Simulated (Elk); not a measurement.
**Run report: NiSi, single-point calculation (part 2 of 2)**

NiSi (4 atoms in the cell); DFT, PBE, all-electron APW+lo, Dirac cores, scalar-relativistic bands (Elk 11.2.3 (patched build)); R·Gmax 8, 10×9×6 k-mesh, collinear spins. The structure derives from an entry of the Crystallography Open Database. Its volume is 1.06 times that of the source entry. The run did not end well. It belongs to a series of runs on one base structure; here: volume scaled by 1.06.

Geometry of the input (Å; fractional positions):
```
3.0860  0.0000  0.0000
0.0000  3.3377  0.0000
0.0000  0.0000  4.7899
Si 0.5000  0.5000  0.8423
Si 0.0000  0.0000  0.1577
Ni 0.5000  0.5000  0.3442
Ni 0.0000  0.0000  0.6558
```

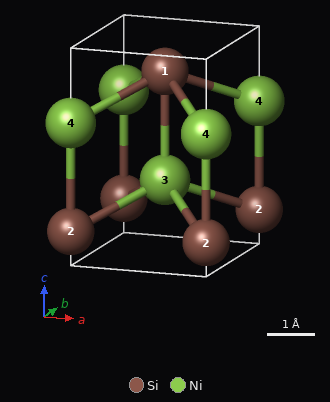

The structure as given in the input (ball-and-stick view of the cell of the calculation, seen slightly off an axis; atoms are numbered from 1 in the order of the input).

**INFO.OUT, continued**
```
Estimated indirect band gap :   0.5977210321E-03
 from k-point 82 to k-point 113
Estimated direct band gap   :   0.5389103492E-02
 at k-point 40

Charges :
 core                        :    44.00000000
 valence                     :    40.00000000
 interstitial                :    7.250330990
 muffin-tins (core leakage)
  species : 1 (Si)
   atom 1                    :    11.45017688     (  0.5190265510E-02)
   atom 2                    :    11.45017688     (  0.5190265510E-02)
  species : 2 (Ni)
   atom 1                    :    26.92465762     (  0.1221131980E-02)
   atom 2                    :    26.92465762     (  0.1221131980E-02)
 total in muffin-tins        :    76.74966901
 total calculated charge     :    83.98703785
 total charge                :    84.00000000
 error                       :   0.1296214991E-01

Moments :
 interstitial                :  -0.3538825558
 muffin-tins
  species : 1 (Si)
   atom 1                    :  -0.6102770147E-01
   atom 2                    :  -0.6102770147E-01
  species : 2 (Ni)
   atom 1                    :   0.6628151149
   atom 2                    :   0.6628151149
 total in muffin-tins        :    1.203574827
 total moment                :   0.8496922711

RMS change in Kohn-Sham potential (target) :    2.606482168     (  0.1000000000E-05)
Absolute change in total energy (target)   :    2.015937457     (  0.1000000000E-04)

[... loops left out ...]

┌─────────────────┐
│ Loop number : 7 │
└─────────────────┘

Energies :
 Fermi                       :     0.36544834719052
 sum of occupied eigenvalues :     -2056.7990629053
 electron kinetic            :      3671.5857139404
 core electron kinetic       :      3344.1117697728
 Coulomb                     :     -7124.3419608851
 Coulomb potential           :     -5509.1031552461
 nuclear-nuclear             :     -610.59780246861
 electron-nuclear            :     -7535.9267389073
 Hartree                     :      1022.1825804909
 Madelung                    :     -4369.7903832620
 xc potential                :     -219.28046352837
 xc effective B-field        :    -0.51193468776707E-03
 external B-field            :      0.0000000000000
 exchange                    :     -165.22199721653
 correlation                 :     -3.8254859580901
 electron entropic           :    -0.42648851079693E-03
 total energy                :     -3621.8041566078
 (external B-field energy excluded from total)

Density of states at Fermi energy :    32.23452359
 (states/Hartree/unit cell)

Estimated indirect band gap :   0.5688284992E-03
 from k-point 39 to k-point 69
Estimated direct band gap   :   0.3696569610E-02
 at k-point 89

Charges :
 core                        :    44.00000000
 valence                     :    40.00000000
 interstitial                :    7.428486587
 muffin-tins (core leakage)
  species : 1 (Si)
   atom 1                    :    11.56433189     (  0.4940935662E-02)
   atom 2                    :    11.56433189     (  0.4940935662E-02)
  species : 2 (Ni)
   atom 1                    :    26.72142482     (  0.1226862865E-02)
   atom 2                    :    26.72142482     (  0.1226862865E-02)
 total in muffin-tins        :    76.57151341
 total calculated charge     :    83.98759356
 total charge                :    84.00000000
 error                       :   0.1240643558E-01

Moments :
 interstitial                :   0.3207907770E-01
 muffin-tins
  species : 1 (Si)
   atom 1                    :   0.1142034967E-01
   atom 2                    :   0.1142034967E-01
  species : 2 (Ni)
   atom 1                    :  -0.1035336584
   atom 2                    :  -0.1035336584
 total in muffin-tins        :  -0.1842266174
 total moment                :  -0.1521475397

RMS change in Kohn-Sham potential (target) :   0.2586508251E-02 (  0.1000000000E-05)
Absolute change in total energy (target)   :   0.4539323651     (  0.1000000000E-04)

┌─────────────────┐
│ Loop number : 8 │
└─────────────────┘
```

**File EVALCORE.OUT**
```
Species :    1 (Si), atom :    1
 n =  1, l =  0, k =  1 :   -65.08967855
 n =  2, l =  0, k =  1 :   -4.590147091
 n =  2, l =  1, k =  1 :   -2.990839061
 n =  2, l =  1, k =  2 :   -2.967065181

Species :    1 (Si), atom :    2
 n =  1, l =  0, k =  1 :   -65.08967855
 n =  2, l =  0, k =  1 :   -4.590147091
 n =  2, l =  1, k =  1 :   -2.990839061
 n =  2, l =  1, k =  2 :   -2.967065181

Species :    2 (Ni), atom :    1
 n =  1, l =  0, k =  1 :   -301.0963617
 n =  2, l =  0, k =  1 :   -35.43660947
 n =  2, l =  1, k =  1 :   -30.82910053
 n =  2, l =  1, k =  2 :   -30.18648865
 n =  3, l =  0, k =  1 :   -3.446775409

Species :    2 (Ni), atom :    2
 n =  1, l =  0, k =  1 :   -301.0963617
 n =  2, l =  0, k =  1 :   -35.43660947
 n =  2, l =  1, k =  1 :   -30.82910053
 n =  2, l =  1, k =  2 :   -30.18648865
 n =  3, l =  0, k =  1 :   -3.446775409
```

**File LINENGY.OUT**
```
Species : 1 (Si), atom : 1
 APW functions :
  l = 0, energy derivative = 0 :   0.1500000000
  l = 1, energy derivative = 0 :   0.1500000000
  l = 2, energy derivative = 0 :   0.1500000000
  l = 3, energy derivative = 0 :   0.1500000000
  l = 4, energy derivative = 0 :   0.1500000000
  l = 5, energy derivative = 0 :   0.1500000000
  l = 6, energy derivative = 0 :   0.1500000000
  l = 7, energy derivative = 0 :   0.1500000000
  l = 8, energy derivative = 0 :   0.1500000000
  l = 9, energy derivative = 0 :   0.1500000000
  l = 10, energy derivative = 0 :   0.1500000000
 local-orbital functions :
  l.o. = 1, l = 0, energy derivative = 0 :   0.1500000000
  l.o. = 1, l = 0, energy derivative = 1 :   0.1500000000
  l.o. = 2, l = 1, energy derivative = 0 :   0.1500000000
  l.o. = 2, l = 1, energy derivative = 1 :   0.1500000000
  l.o. = 3, l = 2, energy derivative = 0 :   0.3000000000
  l.o. = 3, l = 2, energy derivative = 1 :   0.3000000000
  l.o. = 4, l = 2, energy derivative = 0 :   0.3000000000
  l.o. = 4, l = 2, energy derivative = 1 :   0.3000000000
  l.o. = 4, l = 2, energy derivative = 2 :   0.3000000000

Species : 1 (Si), atom : 2
 APW functions :
  l = 0, energy derivative = 0 :   0.1500000000
  l = 1, energy derivative = 0 :   0.1500000000
  l = 2, energy derivative = 0 :   0.1500000000
  l = 3, energy derivative = 0 :   0.1500000000
  l = 4, energy derivative = 0 :   0.1500000000
  l = 5, energy derivative = 0 :   0.1500000000
  l = 6, energy derivative = 0 :   0.1500000000
  l = 7, energy derivative = 0 :   0.1500000000
  l = 8, energy derivative = 0 :   0.1500000000
  l = 9, energy derivative = 0 :   0.1500000000
  l = 10, energy derivative = 0 :   0.1500000000
 local-orbital functions :
  l.o. = 1, l = 0, energy derivative = 0 :   0.1500000000
  l.o. = 1, l = 0, energy derivative = 1 :   0.1500000000
  l.o. = 2, l = 1, energy derivative = 0 :   0.1500000000
  l.o. = 2, l = 1, energy derivative = 1 :   0.1500000000
  l.o. = 3, l = 2, energy derivative = 0 :   0.3000000000
  l.o. = 3, l = 2, energy derivative = 1 :   0.3000000000
  l.o. = 4, l = 2, energy derivative = 0 :   0.3000000000
  l.o. = 4, l = 2, energy derivative = 1 :   0.3000000000
  l.o. = 4, l = 2, energy derivative = 2 :   0.3000000000

Species : 2 (Ni), atom : 1
 APW functions :
  l = 0, energy derivative = 0 :   0.1500000000
  l = 1, energy derivative = 0 :   0.1500000000
  l = 2, energy derivative = 0 :   0.1500000000
  l = 3, energy derivative = 0 :   0.1500000000
  l = 4, energy derivative = 0 :   0.1500000000
  l = 5, energy derivative = 0 :   0.1500000000
  l = 6, energy derivative = 0 :   0.1500000000
  l = 7, energy derivative = 0 :   0.1500000000
  l = 8, energy derivative = 0 :   0.1500000000
  l = 9, energy derivative = 0 :   0.1500000000
  l = 10, energy derivative = 0 :   0.1500000000
 local-orbital functions :
  l.o. = 1, l = 0, energy derivative = 0 :   0.1500000000
  l.o. = 1, l = 0, energy derivative = 1 :   0.1500000000
  l.o. = 2, l = 1, energy derivative = 0 :   0.1500000000
  l.o. = 2, l = 1, energy derivative = 1 :   0.1500000000
  l.o. = 3, l = 2, energy derivative = 0 :   0.1500000000
  l.o. = 3, l = 2, energy derivative = 1 :   0.1500000000
  l.o. = 4, l = 1, energy derivative = 0 :   0.1500000000
  l.o. = 4, l = 1, energy derivative = 0 :   -1.991535201
  l.o. = 5, l = 2, energy derivative = 0 :   0.1500000000
  l.o. = 5, l = 2, energy derivative = 0 :   0.3166014568
  l.o. = 6, l = 2, energy derivative = 0 :   0.1500000000
  l.o. = 6, l = 2, energy derivative = 1 :   0.1500000000
  l.o. = 6, l = 2, energy derivative = 2 :   0.1500000000

Species : 2 (Ni), atom : 2
 APW functions :
  l = 0, energy derivative = 0 :   0.1500000000
  l = 1, energy derivative = 0 :   0.1500000000
  l = 2, energy derivative = 0 :   0.1500000000
  l = 3, energy derivative = 0 :   0.1500000000
  l = 4, energy derivative = 0 :   0.1500000000
  l = 5, energy derivative = 0 :   0.1500000000
  l = 6, energy derivative = 0 :   0.1500000000
  l = 7, energy derivative = 0 :   0.1500000000
  l = 8, energy derivative = 0 :   0.1500000000
  l = 9, energy derivative = 0 :   0.1500000000
  l = 10, energy derivative = 0 :   0.1500000000
 local-orbital functions :
  l.o. = 1, l = 0, energy derivative = 0 :   0.1500000000
  l.o. = 1, l = 0, energy derivative = 1 :   0.1500000000
  l.o. = 2, l = 1, energy derivative = 0 :   0.1500000000
  l.o. = 2, l = 1, energy derivative = 1 :   0.1500000000
  l.o. = 3, l = 2, energy derivative = 0 :   0.1500000000
  l.o. = 3, l = 2, energy derivative = 1 :   0.1500000000
  l.o. = 4, l = 1, energy derivative = 0 :   0.1500000000
  l.o. = 4, l = 1, energy derivative = 0 :   -1.991535201
  l.o. = 5, l = 2, energy derivative = 0 :   0.1500000000
  l.o. = 5, l = 2, energy derivative = 0 :   0.3166014568
  l.o. = 6, l = 2, energy derivative = 0 :   0.1500000000
  l.o. = 6, l = 2, energy derivative = 1 :   0.1500000000
  l.o. = 6, l = 2, energy derivative = 2 :   0.1500000000
```

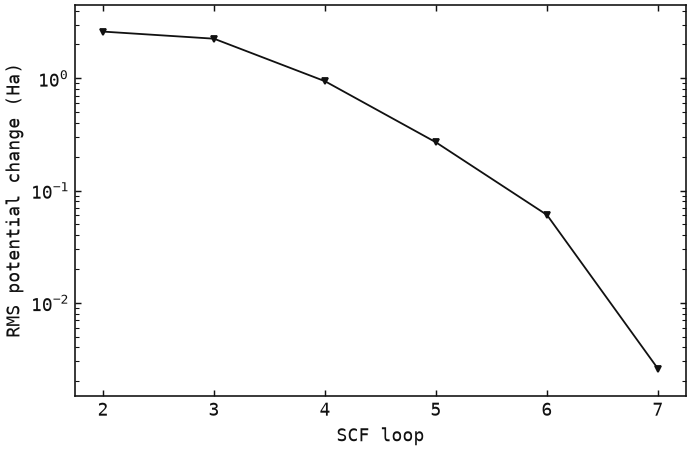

Convergence of the self-consistent field: RMS potential change against the SCF loop. The run ended after 7 loops.

**What the run reported**

```tsv
quantity	value
outcome	stopped at the time limit
space group (tolerance 0.01 Å)	Pmmn (59)
wall time	3.6 min
peak memory	0.19 GiB
```

**What went wrong**

The run was cut off by its time limit, so the output is incomplete.

Hardware: one thread of Intel Xeon Platinum 8375C (Ice Lake). The host was shared with other jobs.
